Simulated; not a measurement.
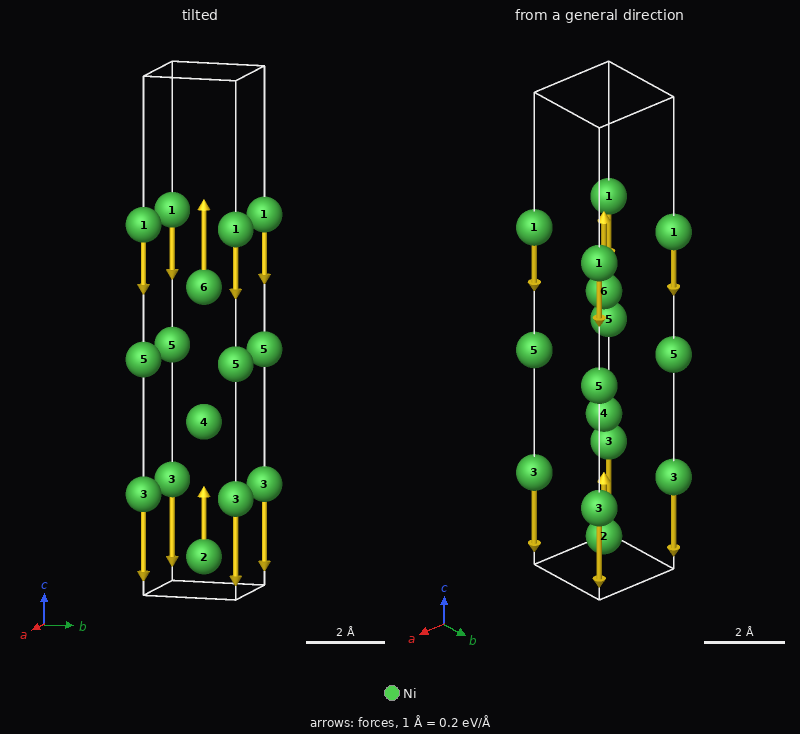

A spheres-only rendering, viewed slightly off an axis and from a general direction. The simulation cell is drawn as a box. The arrows are the computed forces on the atoms.

System: Ni. Run with DFT PBE, scalar-relativistic, plane waves, PAW and these settings: a basis cut at 420 eV, k-point mesh 23×23×6, Gaussian smearing of 0.15 eV, collinear spins.

Q: Would an optimiser stop at this geometry?

A: No. The atoms still feel forces of up to about 0.37 eV/Å, far above a usual threshold of 0.01 to 0.03 eV/Å.

Q: Which atom has the biggest force on it?

A: Ni3 and Ni6, about 0.37 eV/Å.

Starting structure: a structure as deposited in the Crystallography Open Database. The crystal was then opened or pressed together across a cut. It was run through an electronic-structure code as a DFT input.

Run time: the PBE single point behind this (6 atoms in its input) took 4.2 min of wall time on 2 threads of Intel Xeon Platinum 8375C (Ice Lake), with a peak memory of 2.2 GiB. The host was shared, and the program was a development build.
